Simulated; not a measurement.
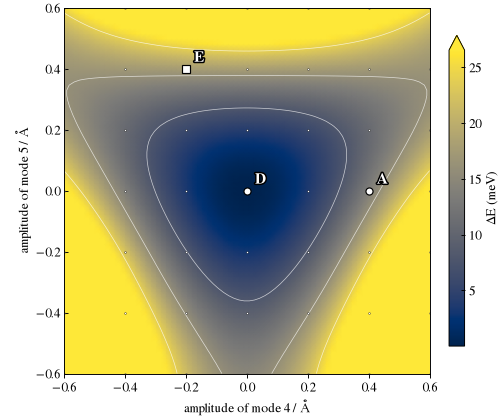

Cs (P6_3/mmc, No. 194; 2 atoms in the cell). 
- The energy is mapped over two normal modes frozen in (zone-centre modes of the 2-atom cell of this scan).
- First axis: amplitude of mode 4 (14 cm⁻¹), largest displacement. Second axis: amplitude of mode 5 (14 cm⁻¹), largest displacement.
- Nothing is relaxed (the cell and all other modes fixed).
- The grid has 7 × 7 points; 28 points were computed and 21 follow by symmetry.
- Points are written as (first, second).
- Energies are in meV per cell, from the lowest grid point.
- The calculation used an electronic-structure code, DFT PBEsol, scalar-relativistic, plane waves, PAW. Settings: cutoff 420 eV, k-mesh 12×12×6 in the order of the run's cell vectors, gaussian smearing 0.15 eV, no spin polarisation.

The picture shows a smooth colour map with a few white contour lines, dots at the grid points, one colour for all values above the top of the scale, lettered points. Between grid points the surface is interpolated.

**What kind of point is each of A, D, E: minimum, saddle, maximum or slope?**

A: on a slope; D: minimum; E: on a slope. (In these two coordinates alone; a stationary point may lie a little off the grid point.)

**Rank the lettered points by energy, lowest first.**

D (0.0 meV), A (13.6 meV), E (17.8 meV).

Cost: the run behind this (2 atoms in its input) took 16 min on one thread of Intel Xeon Platinum 8375C (Ice Lake). Launch command: `dft run input.yaml --threads 1 --pin off --max-ram 2048MiB --backend cpu --events-out ev --progress --plain --runs-dir out`. The host was shared, and the program was a development build.
